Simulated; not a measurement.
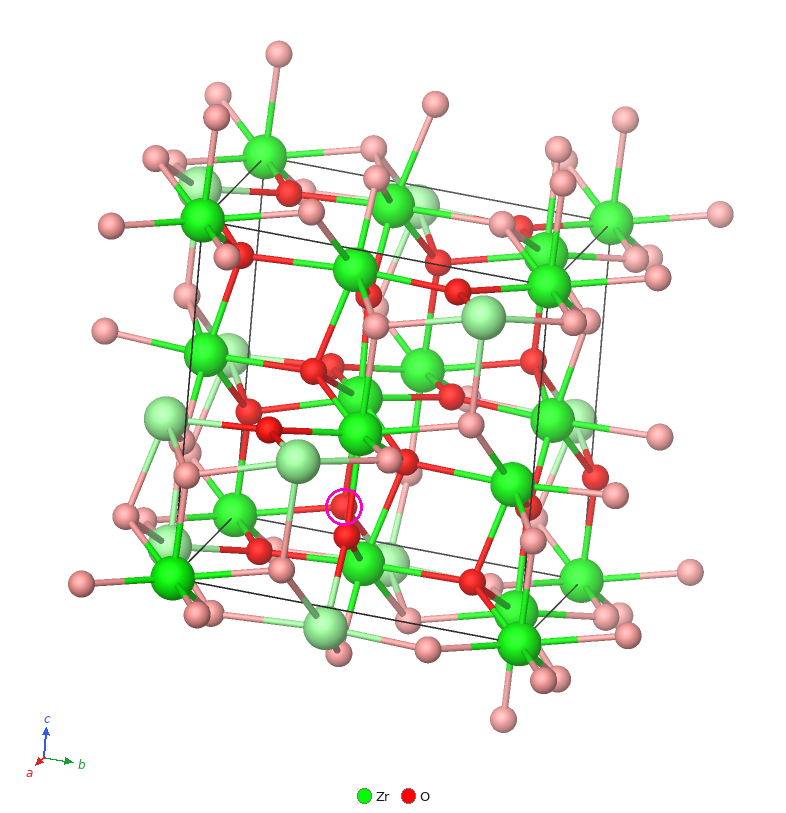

The image is a ball-and-stick drawing of a crystal, viewed slightly off an axis. The frame is the cell (the run's own, in a reduced setting); atoms at its boundary are shown with their periodic copies. Bonded atoms from the next cells complete the picture, in fainter colours.

Cell constants: a = 6.79 Å, b = 7.32 Å, c = 7.32 Å, α = 90.59°, β = 116.46°, γ = 116.46°.

The composition is Zr₈O₁₅.

**Is the bonded network molecular, chain-like, layered or three-dimensional?**

The bonds build a three-dimensional framework.

**What is the environment of the ringed atom?**

It is an oxygen atom, bonded to four Zr in a distorted tetrahedral arrangement at about 2.2 to 2.3 Å.

Source of the structure: a structure as deposited in the Crystallography Open Database, repeated into a supercell with a point defect put in. The atoms were relaxed in a fixed cell with the program, DFT, PBE, plane-wave PAW, scalar-relativistic.

At this level of theory the cell isn't at rest (compressed, at 6 GPa), so its distances can differ from those at equilibrium, the more so the softer the solid.

Time and hardware: a run of the calculation behind this (23 atoms in its input) needed 14 min on one thread of Arm Neoverse V1. Command: `dft run input.yaml --threads 1 --pin off --max-ram 3072MiB --backend cpu --events-out ev --progress --plain --runs-dir out`. The host was shared, and the program was a development build.
